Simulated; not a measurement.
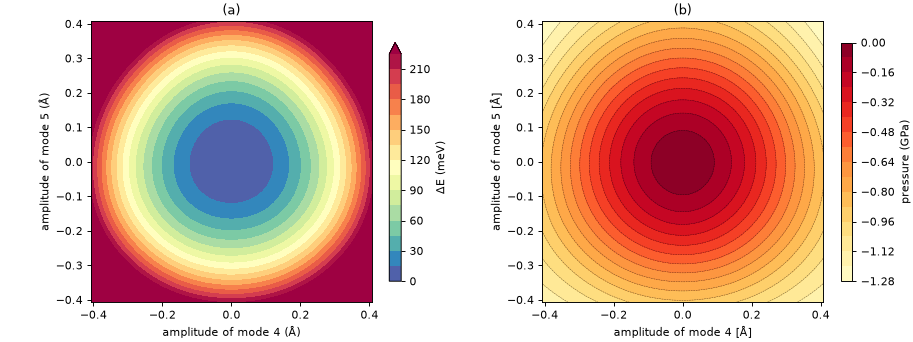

GaSb (P6_3mc, No. 186; 4 atoms in the cell). The energy is mapped over two normal modes frozen in (zone-centre modes of the 4-atom cell of this scan). The first coordinate is: amplitude of mode 4 (36 cm⁻¹), largest displacement; the second: amplitude of mode 5 (36 cm⁻¹), largest displacement. Nothing is relaxed (the cell and all other modes fixed). Grid: 7 × 7 points; 28 points were computed and 21 follow by symmetry. Points are written as (first, second). Energies are in meV per cell, from the lowest grid point. 39 points of the grid have a gap on the k-mesh. All numbers below come from an electronic-structure code, DFT LDA, scalar-relativistic, plane waves, PAW. Settings: cutoff 420 eV, k-mesh 9×9×6 in the order of the run's cell vectors, gaussian smearing 0.03 eV, no spin polarisation.

Panel (a) is the energy; panel (b) is the computed pressure, in GPa.

In the figure: filled contours, one colour for all values above the top of the scale. Between grid points the surface is interpolated.

How does the pressure vary over the map, and what is it at the lowest grid point?

Answer. It runs from −1.28 GPa at (−0.407 Å, 0.407 Å) to −0.02 GPa at (0.000 Å, 0.000 Å). At the lowest grid point, (0.000 Å, 0.000 Å), it is −0.02 GPa.

PAW datasets: the set soft_1.

Run time: the run behind this (4 atoms in its input) took 22 min on 2 threads of Arm Neoverse N1. Command: `dft run input.yaml --threads 2 --pin off --max-ram 4096MiB --backend cpu --events-out ev --progress --plain --runs-dir out`. The host was shared, and the program was a development build.
